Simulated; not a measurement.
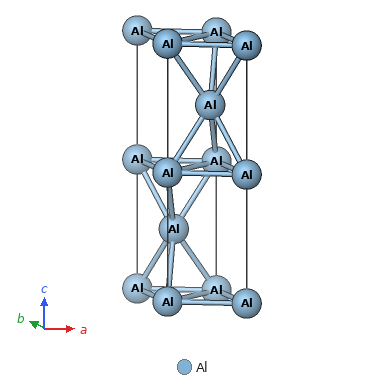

System: Al, space group P6_3/mmc (No. 194). The picture shows the conventional cell.

Starting cell:
```xyz
4
Lattice="2.8148 0.0000 0.0000 -1.4074 2.4377 0.0000 0.0000 0.0000 9.2418" Properties=species:S:1:pos:R:3 pbc="T T T"
Al    0.0000    0.0000    0.0000
Al    0.0000    1.6251    2.3104
Al    0.0000    0.0000    4.6209
Al    1.4074    0.8126    6.9314
```

How it was computed, with an electronic-structure code: elements put in turn on all sites of one element of the given relaxed cell, each crystal relaxed again keeping its symmetry; energy over elements is per atom, over the elements' standard states; plane waves with PAW datasets, Γ-centred k mesh; energies extrapolated to zero smearing. Level: PBE with D3(BJ), no spin polarisation.

| setting | value |
| --- | --- |
| wave cutoff | 420 eV |

Describe the result: the formation energies of the crystals made by putting other elements on the sites of Al. The cases: Y; Sc; Ga; B.

The lowest is Y, at 0.0050 eV/atom; the next, Ga, is 0.0016 eV/atom higher. In rising order: Y (0.0050), Ga (0.0066), Sc (0.0221), B (0.7577), in eV/atom. The volume per atom, in Å³, is 31.1 for Y, 23.4 for Sc, 18.0 for Ga and 8.6 for B.

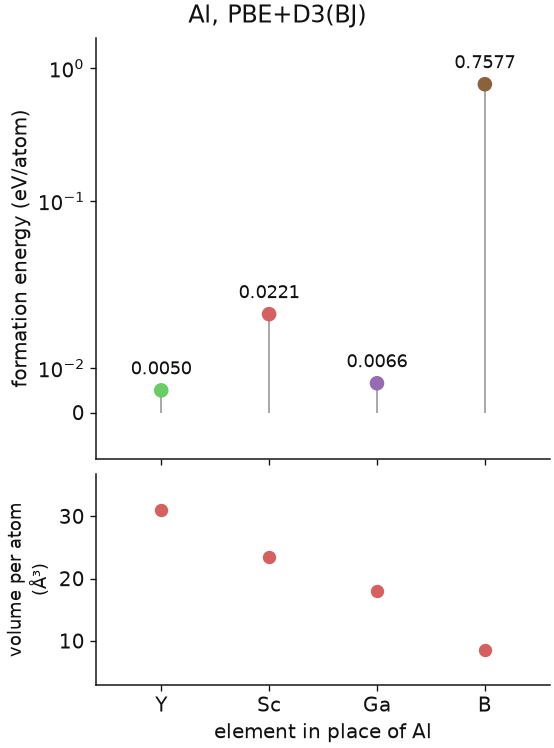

The energy axis is linear near zero and logarithmic beyond.

Cost: 5 timed runs behind this (PBE+D3(BJ) cell relaxation; inputs of 4 atoms) took 5 to 39 s of wall time each (median 11 s), on one thread of AMD EPYC 9R45 (Zen 5) or Arm Neoverse V2. Launch command: `dft run input.yaml --threads 1 --pin off --max-ram 2560MiB --backend cpu --events-out ev --progress --plain --runs-dir out`. The hosts were shared, and the program was a development build.
